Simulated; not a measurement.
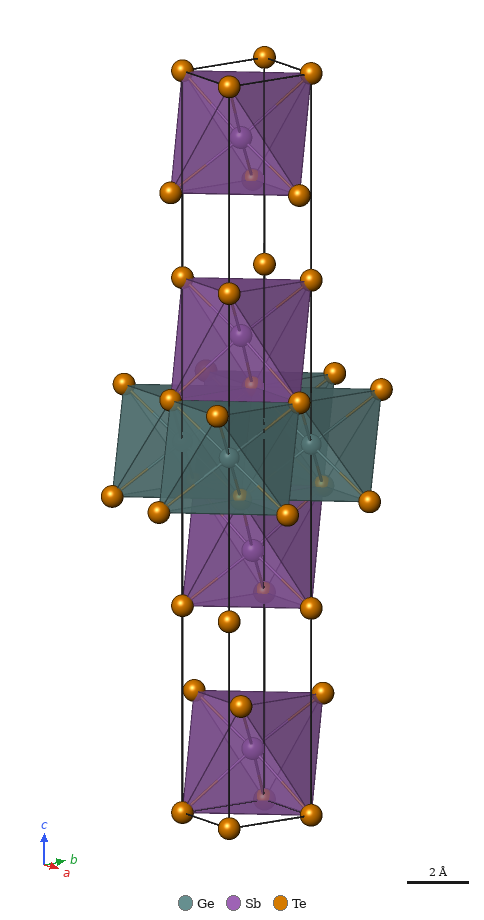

We look at a polyhedral model of the crystal slightly off an axis. One conventional unit cell is framed, with atoms on its boundary repeated. A few atoms beyond the faces are included.

Sticks mark Ge–Te up to 3.35 Å, Sb–Te up to 3.60 Å (cut-off distances).

The composition is GeSb4Te7.

Q: What is Sb bonded to?

A: Six Te in a distorted octahedral arrangement at about 3.0 to 3.2 Å.

Q: Describe the environment of the Ge atoms.

A: Each Ge has six Te in an octahedral arrangement at about 3.0 Å.

Q: In how many dimensions do the bonds extend?

A: The contacts within bonding distance build GeSb2Te4 and Sb2Te3 layers parallel to (001).

Q: Describe the polyhedral units and how they are joined.

A: The polyhedra are GeTe6 octahedra and SbTe6 octahedra; they share corners and edges.

It derives from a structure listed in the Materials Project. The atoms were relaxed in a fixed cell with the program, DFT PBE, scalar-relativistic, plane waves, PAW.

Run time: a run of the PBE relaxation behind this (12 atoms in its input) took 4.9 min of wall time on 2 threads of Intel Xeon at 2.5 GHz (Skylake/Cascade Lake), with a peak memory of 1.6 GiB. The host was shared with other jobs. The program was a development build.
